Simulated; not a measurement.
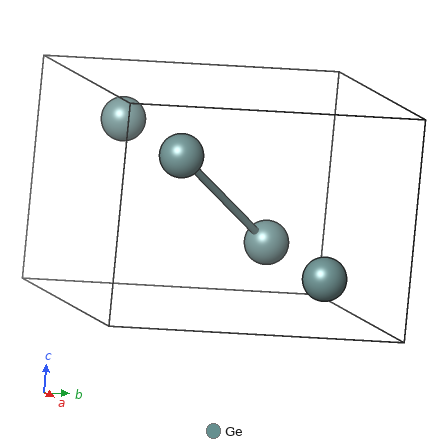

System: Ge, space group Fmmm (No. 69). The picture shows the cell.

Starting cell:
```
CELL_PARAMETERS angstrom
0.00000 2.89468 5.05022
2.64935 0.00000 5.05022
2.64935 2.89468 0.00000
ATOMIC_POSITIONS crystal
Ge 0.77901 0.77901 0.22099
Ge 0.22099 0.22099 0.77901
Ge 0.27348 0.72652 0.27348
Ge 0.72652 0.27348 0.72652
```

Method: deformation of a crystal at fixed volume, lengths along the axis scaled against those across it, fractional coordinates fixed, by plane-wave density functional theory with PAW datasets, free energies less that of the undisturbed cell, pressure positive in compression; scalar-relativistic. Level: PBE, no spin polarisation.

wave cutoff 420 eV; k mesh 14×14×14; occupations Gaussian; smearing width 0.15 eV; k shift (0, 0, 0) (mesh steps); start relaxed; path axial; axis direction (0, 0, 1) (Cartesian unit vector).

Predict the energy change and pressure against relative axial ratio. The relative axial ratio takes the values 0.85, 0.92, 1.00, 1.10, 1.20.

The energy change is 66.54 meV/atom at relative axial ratio 0.85 and 97.44 meV/atom at 1.20; the lowest computed point is at relative axial ratio 1.00 (0.00 meV/atom), and no other minimum shows. The pressure goes from 1.707 GPa at relative axial ratio 0.85 to 3.132 GPa at 1.20, not monotonically, with a low of 0.018 GPa at 1.00.

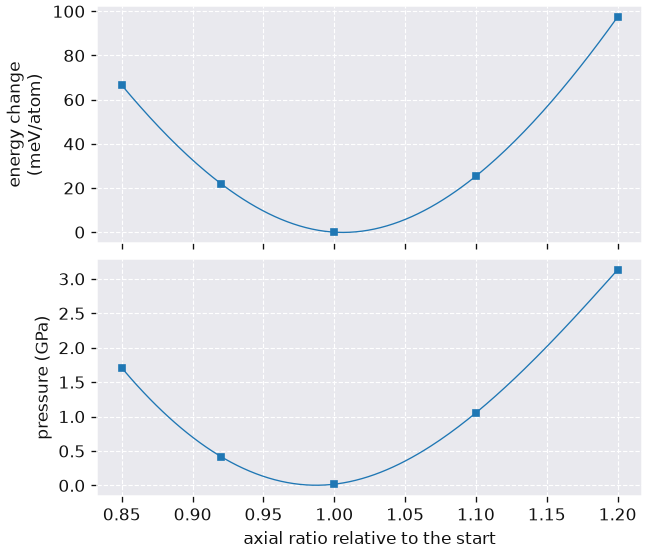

Caveats: the atomic fractions, and in a volume scan the shape, are frozen while scaling, which makes layered, chain and framework solids too stiff.

Time and hardware: 5 of the runs behind this (PBE single point; inputs of 4 atoms) needed 59 to 81 s of wall time each (median 67 s), on one thread of Intel Xeon Platinum 8259CL (Skylake/Cascade Lake). Launch command: `dft run input.yaml --threads 1 --pin off --max-ram 2560MiB --backend cpu --events-out ev --progress --plain --runs-dir out`. The hosts were shared, and the program was a development build.
